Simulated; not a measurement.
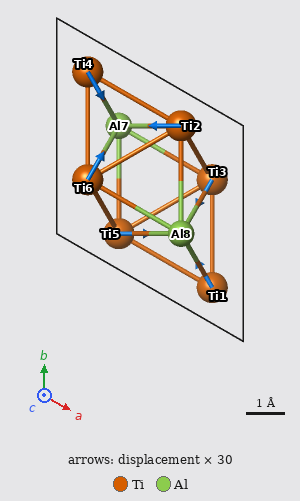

This is a relaxation of solid Ti₃Al (set up in P6_3/mmc). The starting structure is drawn; blue arrows show the displacements (the part carried along by the change of the cell is left out), 30 times their true length.

Style: ball-and-stick. Shown: the cell of the calculation, along the c axis.

Computed with DFT PBEsol, scalar-relativistic, plane waves, PAW.

Input file:
```yaml
crystal:
  lattice:
    - [5.7639998149, 0.0, 0.0]
    - [-2.8819999075, 4.9917702671, 0.0]
    - [0.0, 0.0, 4.664]
  atoms:
    - { symbol: Ti, position: [0.8333, 0.1667, 0.25] }
    - { symbol: Ti, position: [0.6666, 0.8333, 0.75] }
    - { symbol: Ti, position: [0.8333, 0.6666, 0.25] }
    - { symbol: Ti, position: [0.1667, 0.8333, 0.75] }
    - { symbol: Ti, position: [0.3334, 0.1667, 0.25] }
    - { symbol: Ti, position: [0.1667, 0.3334, 0.75] }
    - { symbol: Al, position: [0.3333333333, 0.6666666667, 0.25] }
    - { symbol: Al, position: [0.6666666667, 0.3333333333, 0.75] }
basis:
  ecutwfc: 420
kpoints:
  mp_grid: { grid: [6, 6, 8] }
hamiltonian:
  xc: pbesol
scf:
  occupations: { method: gaussian, width: 0.1 }
output:
  forces: true
  stress: true
  eigenvalues: true
  write_density: true
  write_potential: true
  elf: true
  volumetric_format: npy
relax:
  adjacent_minimum: "off"
  f_tol: 0.005
  max_steps: 80
  cell: { stress_tol: 0.05 }
```

Run as
```bash
dft run input.yaml --threads 2 --pin off --max-ram 5120MiB --backend cpu --events-out ev --progress --plain --runs-dir out
```

### What happened in the run?

After 3 accepted moves (5 points after the start) the energy has fallen by 12.5 meV per atom. Largest force component: 0.31 eV/Å at the start, 0.00014 eV/Å at the end. Pressure: −4.28 GPa at the start and 0.00 GPa at the end. The line search rejected the trial step at point 1 of the run, counted from 0. The SCF was repeated once at an unchanged geometry on a basis and grid sized afresh for the cell, which shifted the energy by 0.1 meV per atom at most. The largest moves relative to the cell, 0.029 Å, are those of Ti1, Ti2, Ti3, Ti4, Ti5 and Ti6. Ti6 goes along [1 2 0]. Al stays in place. The drawn cell changes as follows: a = b 5.764 → 5.688 Å (−1.3 %), c 4.664 → 4.608 Å (−1.2 %); the volume changes by −3.8 %. Near-neighbour distances that change, for instance: Ti1–Ti3 2.881 → 2.792 Å, Ti1–Al8 2.865 → 2.812 Å, Ti1–Al7 2.882 → 2.844 Å, Ti1–Ti2 2.865 → 2.846 Å. The space group stays P6_3/mmc (No. 194).

Run time: a run of the PBEsol cell relaxation behind this (8 atoms in its input) took 40 s of wall time on 2 threads of Intel Xeon Platinum 8259CL (Skylake/Cascade Lake), with a peak memory of 0.61 GiB. The host was shared with other jobs. The program was a development build.
